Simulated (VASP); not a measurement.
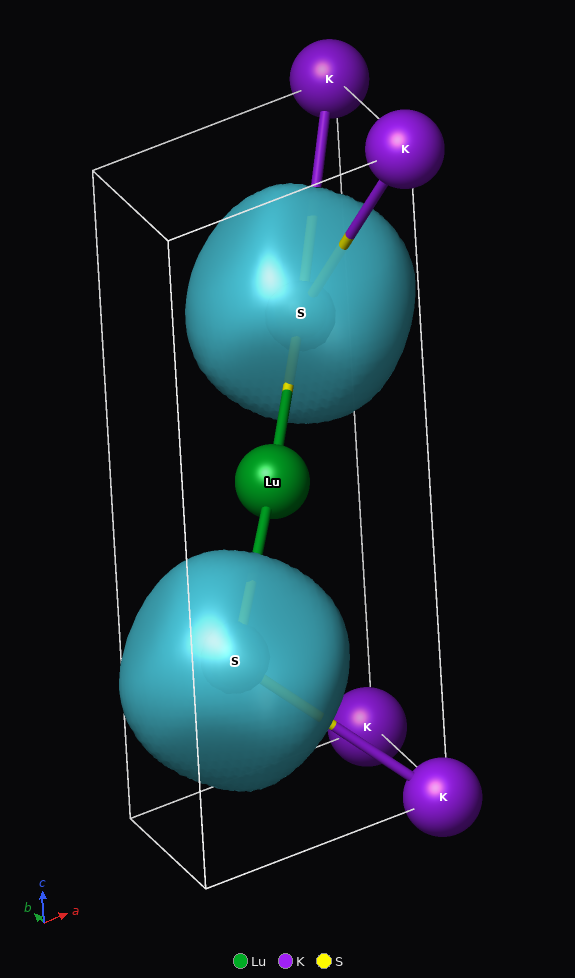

KLuS2. Isosurface of the ELF at 0.65 (cyan), seen slightly off an axis. Core shells and regions of very low density are left out. Sticks mark near contacts.

Space group P1; not relaxed (largest force 0.6 eV/Å); computed pressure about 3 GPa in this cell.

The calculation used Kohn-Sham DFT of a periodic cell, PBE, VASP PAW PBE potentials, recommended (VASP).

In a PAW calculation such maps are meaningful between the atoms, not at the nuclei.

```xyz
4
Lattice="3.9117 0.0000 0.0000 1.9558 3.3876 0.0000 1.9558 1.1292 7.2214" Properties=species:S:1:pos:R:3 pbc="T T T"
Lu    3.9406    2.2507    3.6228
K     3.8288    0.0023    0.0087
S     5.8128    3.4478    5.0340
S     1.9537    1.1082    2.1104
```

> Where are the electrons localised?

At this value the surface marks out two regions wrapped around S (the valence shell of each), counted in one cell of 4 atoms. Regions shared between cells count once.

Values along the shortest contacts:
Lu–S (2.61 Å): the ELF peaks at about 0.85 in the valence shell of S, 0.8 Å from its nucleus, and is about 0.30 at the midpoint. K–S (3.03 Å): the ELF peaks at about 0.85 in the valence shell of S, 0.8 Å from its nucleus, and drops to about 0.05 between the two atoms (a closed-shell, largely ionic contact).

Time and hardware: the PBE single point behind this (4 atoms in its input) took 86 s (wall time) on one MPI rank of Intel Xeon Platinum 8488C (Sapphire Rapids). Launch command: `mpirun -np 1 vasp_std > vasp.out`. The host was shared, so the time is rough.
